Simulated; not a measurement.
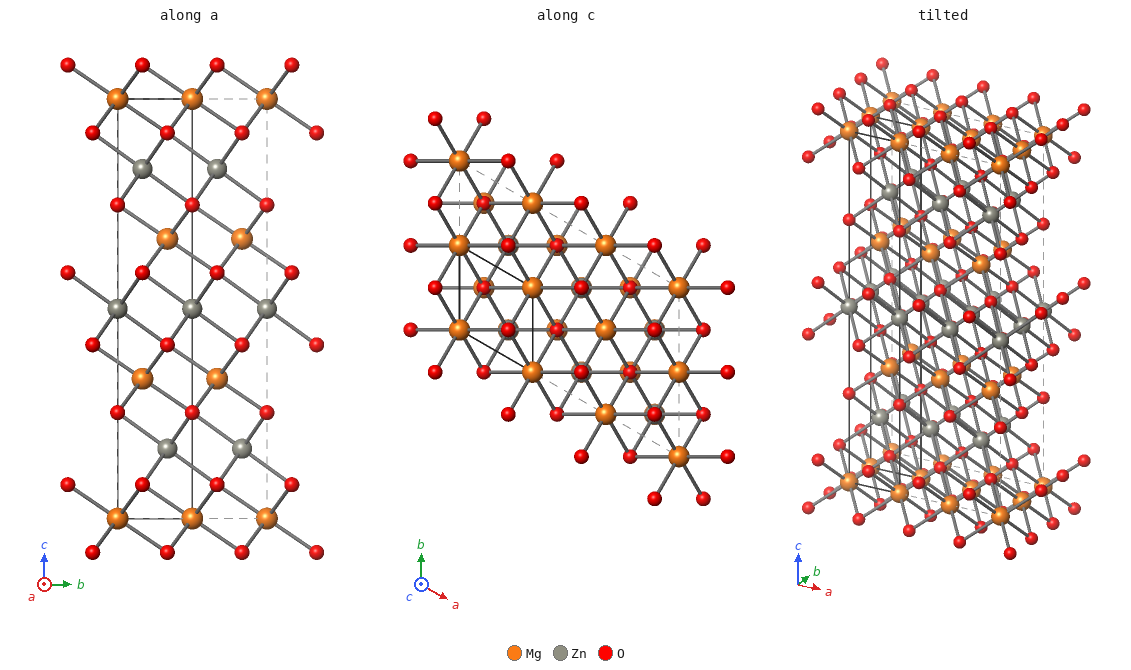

Shown here is a ball-and-stick view of the crystal, taken along the a axis, along the c axis and slightly off an axis. Shown are 3×2×1 repeats of the conventional unit cell, one of them outlined in solid lines. Some neighbours outside the box are added.

- The formula is MgZnO2.
- It belongs to space group R-3m (No. 166) and has a rhombohedral (trigonal R) lattice.
- The prototype is α-NaFeO₂ type.
- Atoms per cell: 12 (3 Mg, 3 Zn, 6 O).
- About every Mg there are six O in an octahedral arrangement. Each Zn has six O in an octahedral arrangement. O is surrounded by three Mg and three Zn in an octahedral arrangement.
- The bonds build a three-dimensional framework.

Provenance: a structure listed in the Materials Project. Earlier steps of the study may have refined or changed the cell and positions. It was run through an electronic-structure code as a DFT input.

The run behind this (4 atoms in its input) took 9.6 s on one thread of Arm Neoverse V2, with a peak memory of 0.39 GiB. The host was shared, so the time is rough. The program was a development build.
